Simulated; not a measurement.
A structure file:

```
CELL_PARAMETERS angstrom
3.36900 0.00000 0.00000
-1.68450 2.91764 0.00000
0.00000 0.00000 5.33000
ATOMIC_POSITIONS crystal
Sb 0.33333 0.66667 0.25000
Sb 0.66667 0.33333 0.75000
```

### What crystal do these data define?

The element is antimony. Space group P6_3/mmc (No. 194), lattice primitive hexagonal. The prototype is hexagonal close-packed (Mg type). The cell holds two atoms. Counting contacts within bonding distance, the coordination numbers are Sb 12.

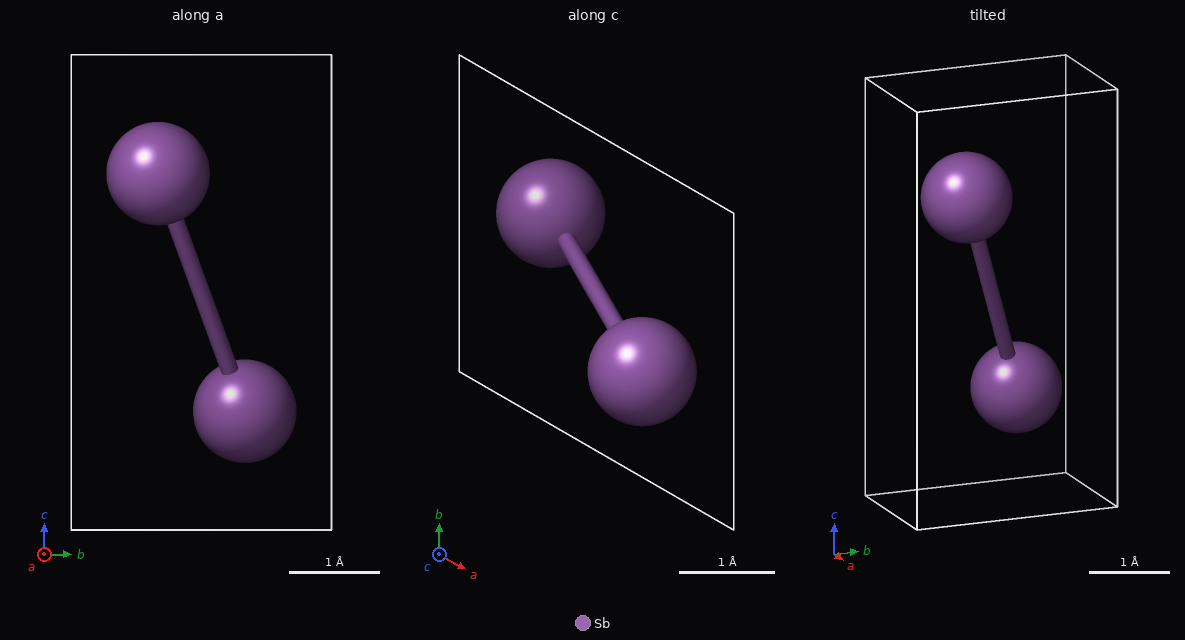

The figure gives a ball-and-stick picture of the atoms, viewed along the a axis, along the c axis and slightly off an axis. The outline marks the conventional unit cell.

It goes back to a structure as deposited in the Crystallography Open Database. Earlier steps of the study may have refined or changed the cell and positions. It went into a calculation with the program.

The run behind this (2 atoms in its input) took 9.4 s (wall time) on one thread (processor not recorded). The program was a development build.
